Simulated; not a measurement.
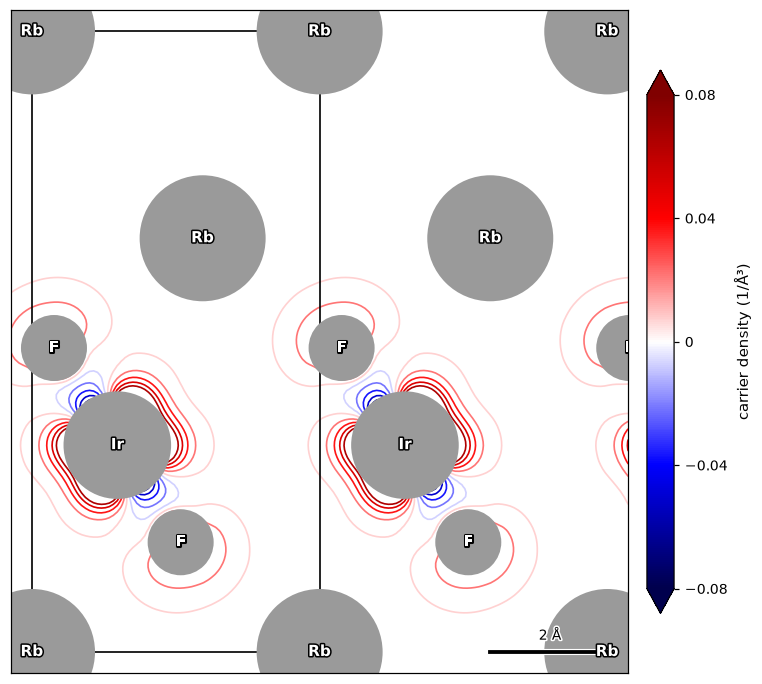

Figure. Rb$_{2}$IrF$_{6}$. Where the hole sits when 0.25 electron is taken from the 9-atom cell of the calculation (uniform compensating background, atoms fixed); the change of density for each carrier, counted positive where the carrier is: a map on the (110) plane of the conventional cell, with grey discs over the atomic cores. Cores are masked to 1.0 Å (Rb), 0.9 Å (Ir) and 0.6 Å (F).

Space group P-3m1; not relaxed (largest force 0.7 eV/Å); the calculation finds a residual pressure of about 5 GPa at this fixed cell. It comes out metallic at this level (no spin, no Hubbard term), which in such compounds can be an artefact.

Level of theory: DFT PBE, scalar-relativistic, plane waves, PAW.

In a PAW calculation such maps are meaningful between the atoms, not at the nuclei.

> Describe the change of density.

Summed over atomic cells sized by the Bader volumes, the hole divides as F about 65 %, Ir about 20 % and Rb about 10 %; the most favoured element is Ir, which fills 10 % of the volume.
Over the whole cell, outside the cores, it is densest at the edge of the masked core of Ir.
The counter-flow of charge adds up to under 0.1 e for each carrier.
These are shares of the net change, screening included; the states that take the carrier can be more concentrated.

Cost: two timed runs behind this (inputs of 9 atoms) took 31 s of wall time each, on 2 threads of Arm Neoverse V2. Launch command: `dft run input.yaml --threads 2 --pin off --max-ram 4096MiB --backend cpu --events-out ev --progress --plain --runs-dir out`. The hosts were shared with other jobs. The program was a development build.
